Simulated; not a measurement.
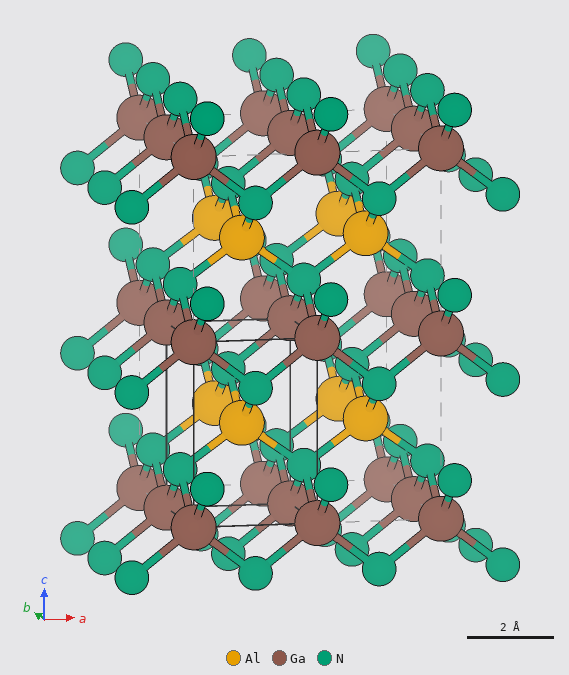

Ball-and-stick representation of a periodic structure, projected slightly off an axis. A block of 2×2×2 cells is shown, with one simulation cell in solid outline. Some neighbours outside the box are added.

The calculation's input:
```yaml
crystal:
  lattice:
    - [2.9595221457, 0.0, 0.0]
    - [0.0, 2.9595221457, 0.0]
    - [0.0, 0.0, 4.3843301683]
  atoms:
    - { symbol: Al, position: [0.5, 0.5, 0.5] }
    - { symbol: Ga, position: [0.0, 0.0, 0.0] }
    - { symbol: "N", position: [0.5, 0.0, 0.7400513246] }
    - { symbol: "N", position: [0.0, 0.5, 0.2599486754] }
basis:
  ecutwfc: 420
kpoints:
  mp_grid: { grid: [8, 8, 6] }
hamiltonian:
  xc: lda
scf:
  occupations: { method: gaussian, width: 0.05 }
output:
  forces: true
  stress: true
  eigenvalues: true
```
Run as:
```sh
dft run input.yaml --threads 2 --pin off --max-ram 5120MiB --backend cpu --events-out ev --progress --plain --runs-dir out
```

Computational set-up: DFT LDA, scalar-relativistic, plane waves, PAW, a kinetic-energy cutoff of 420 eV, Brillouin-zone sampling on an 8×8×6 mesh, Gaussian smearing of 0.05 eV, no spin polarisation.

Q: Is the electronic structure metallic or gapped?

A: An insulator at this level, with a gap of 3.10 eV on the k-mesh (the true edges may lie between mesh points, so the gap can be somewhat smaller).

Q: What is the computed pressure?

A: The computed pressure is 25.9 GPa (compressed: it would expand). The stress isn't hydrostatic: its largest component is 28.4 GPa in size.

Provenance: a structure listed in the Materials Project. The cell was then strained or its atoms displaced on purpose. It was the input of a calculation with the program.

At this level of theory the run's own cell isn't at rest (compressed, at 26 GPa), so its distances can differ from those at equilibrium, the more so the softer the solid.

Cost: the LDA single point behind this (4 atoms in its input) took 1.2 s of wall time on 2 threads of Intel Xeon Platinum 8375C (Ice Lake), with a peak memory of 0.4 GiB. The host was shared, so the time is rough. The program was a development build.
